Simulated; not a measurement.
The coordinates of a crystal:

```xyz
2
Lattice="2.8420 0.0142 0.0142 0.0142 2.8420 0.0142 0.0190 0.0190 3.8090" Properties=species:S:1:pos:R:3 pbc="T T T"
Nb    0.0000    0.0000    0.0000
Rh    1.4376    1.4376    1.9187
```

Q: What would you see if this were drawn?

A: Its composition is NbRh. Strictly the space group is C2/m (No. 12, within 0.01 Å). It is a distorted form of a primitive tetragonal structure, space group P4/mmm (No. 123) within 0.25 Å: CuAu (L1₀) type. Atoms per cell: 2 (1 Nb, 1 Rh). Each Nb atom is coordinated by eight Rh and four Nb in a cuboctahedral arrangement (2.76 to 2.80 Å to Rh, 2.84 Å to Nb). Rh sits among eight Nb and four Rh in a cuboctahedral arrangement (2.76 to 2.80 Å to Nb, 2.84 Å to Rh). The bonds build a three-dimensional framework.

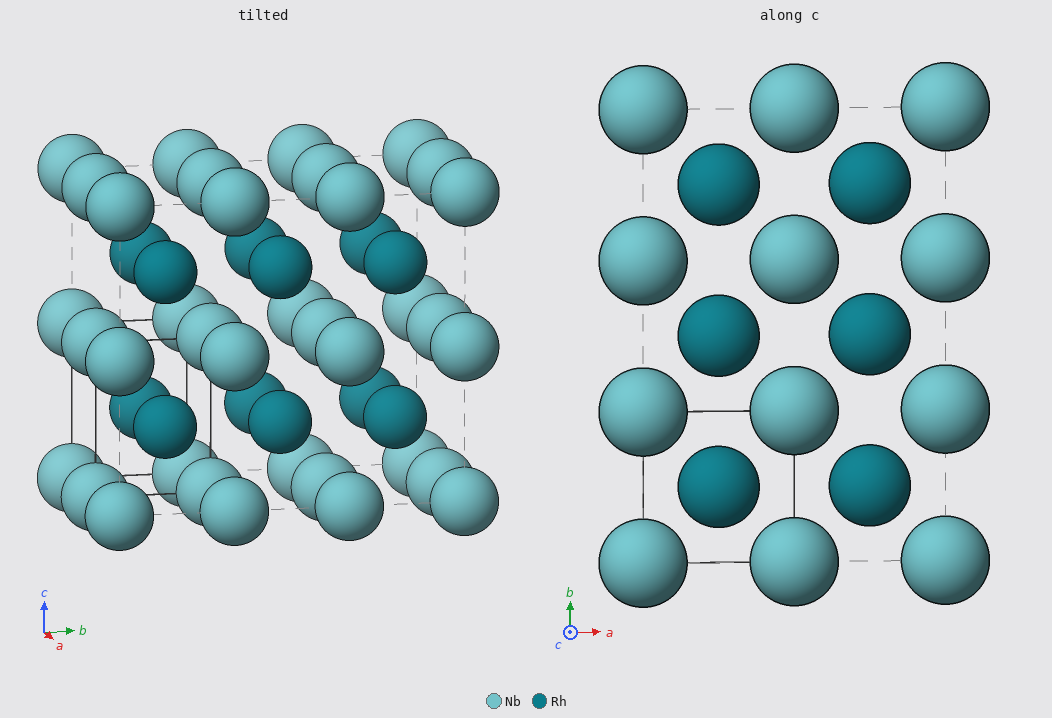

The image is a spheres-only drawing of a crystal, viewed slightly off an axis and along the c axis. A block of 2×3×2 cells is shown, with one unit cell in solid outline. Colours: niobium teal, rhodium blue.

The cell started as a structure as deposited in the Crystallography Open Database. The cell was then strained or its atoms displaced on purpose. A calculation with the program used it as input.

Time and hardware: the run behind this (2 atoms in its input) took 95 s on one thread of Intel Xeon 6975P-C (Granite Rapids), with a peak memory of 1.7 GiB. Launch command: `dft run input.yaml --threads 1 --pin off --max-ram 3072MiB --backend cpu --events-out ev --progress --plain --runs-dir out`. The host was shared, so the time is rough. The program was a development build.
